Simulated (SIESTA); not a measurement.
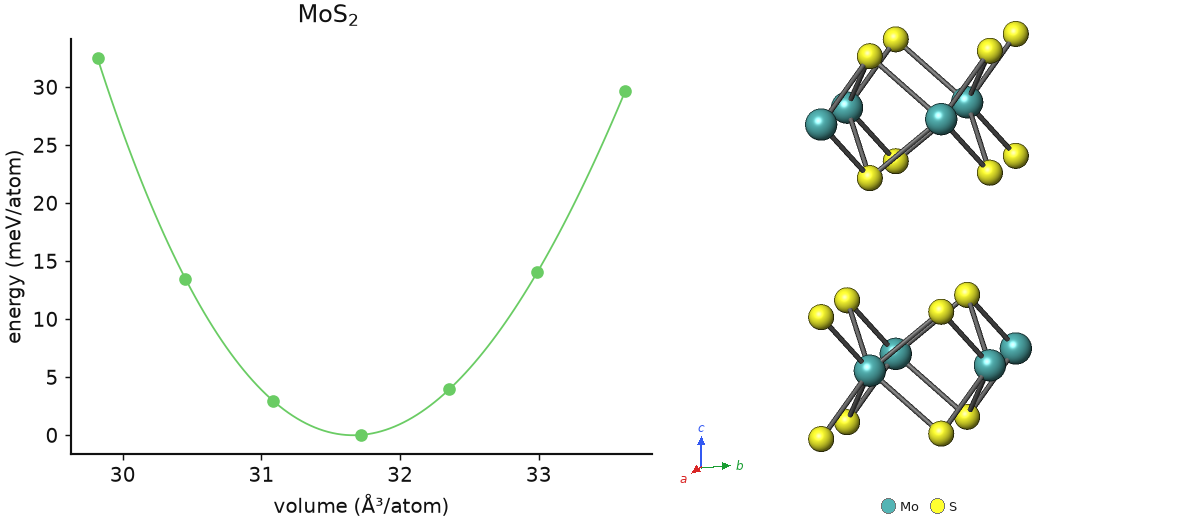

The figure shows the energy against volume for MoS₂, space group P-3m1 (No. 164). The slab (repeated in the plane, vacuum cut away) is drawn beside the plot.

Cell as given: a = 3.185 Å, b = 3.185 Å, c = 21.671 Å, α = 90.00°, β = 90.00°, γ = 120.00°; 6 atoms.

How it was computed, with SIESTA 5.4.2: DFT in numerical atomic orbitals with pseudopotentials, no spin polarisation; energies at scaled volumes of the given cell, shape and fractions fixed, counted from the fit's minimum, third-order Birch-Murnaghan fit. Level: PBEsol.

k mesh 10×10×2; occupations Fermi–Dirac; smearing width 0.05 eV; potentials PseudoDojo 0.4 standard, converted to PSML, two zetas on semicore shells; program settings basis DZP, mesh cutoff 800 Ry.

What equilibrium volume and bulk modulus follow from the curve?

Answer. A third-order Birch–Murnaghan fit gives V0 = 31.66 Å³/atom, B0 = 87.1 GPa and B′ = 4.3.

Caveats: mulliken charges mean little with such far-reaching orbitals; the atomic fractions, and in a volume scan the shape, are frozen while scaling, which makes layered, chain and framework solids too stiff.

Run time: a run of the PBEsol equation of state behind this (6 atoms in its input) took 14 min of wall time on one thread of Arm Neoverse V1. The host was shared with other jobs, which can slow a run.
